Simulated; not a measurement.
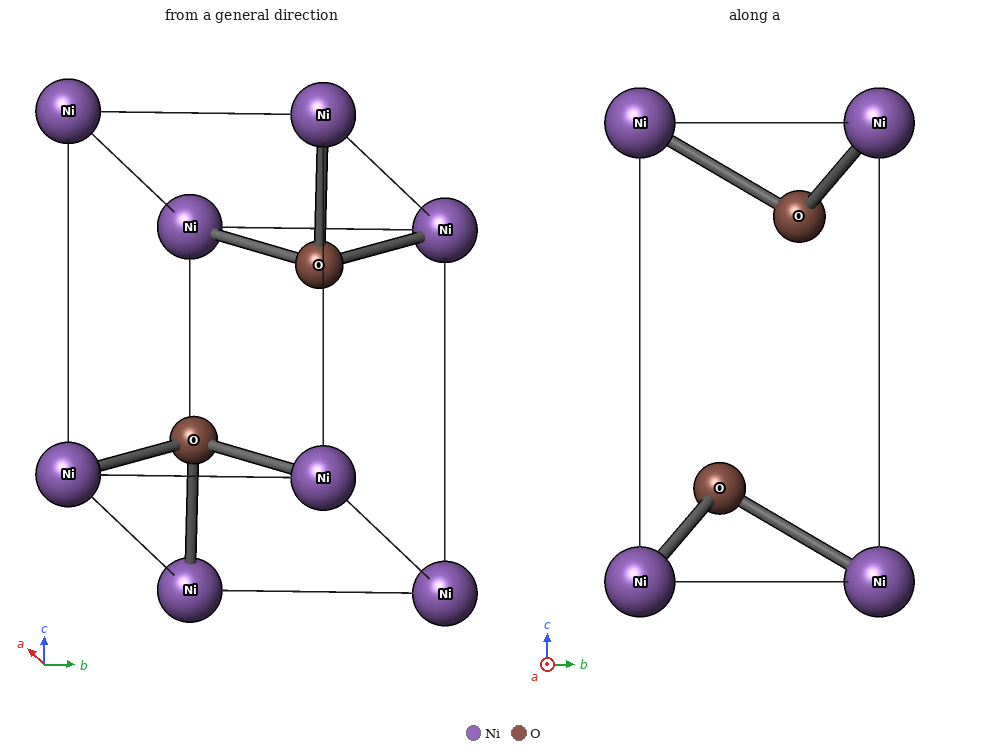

Shown here is a ball-and-stick view of the crystal, taken from a general direction and along the a axis. Lines trace the edges of the conventional unit cell.

Unit-cell dimensions: a = 2.776 Å, b = 2.776 Å, c = 4.610 Å, α = 90.00°, β = 90.00°, γ = 120.00°.

Sticks mark Ni–O up to 2.34 Å (cut-off distances).

Q: Find the formula by counting the atoms in the cell.

A: NiO2. The cell holds 1 Ni, 2 O, counting shared atoms by their share.

Q: Name the space group.

A: P-3m1 (No. 164), with Ni on 1a and O on 2d.

Q: Which textbook structure type do you recognise?

A: Cadmium iodide (CdI₂, 1T) type.

Q: To which atoms is each O bonded?

A: Each O has three Ni in a trigonal pyramidal arrangement at about 1.9 Å.

Q: What is the topology of the bonding, in broad terms?

A: The contacts within bonding distance build NiO2 layers parallel to (001).

Its origin is a structure listed in the Materials Project. Atoms and cell were optimised with DFT r2SCAN, scalar-relativistic, plane waves, PAW.

The r2SCAN cell relaxation behind this (3 atoms in its input) needed 55 s on one thread of Arm Neoverse N1, with a peak memory of 0.45 GiB. Launch command: `dft run input.yaml --threads 1 --pin off --max-ram 2560MiB --backend cpu --events-out ev --progress --plain --runs-dir out`. The host was shared, and the program was a development build.
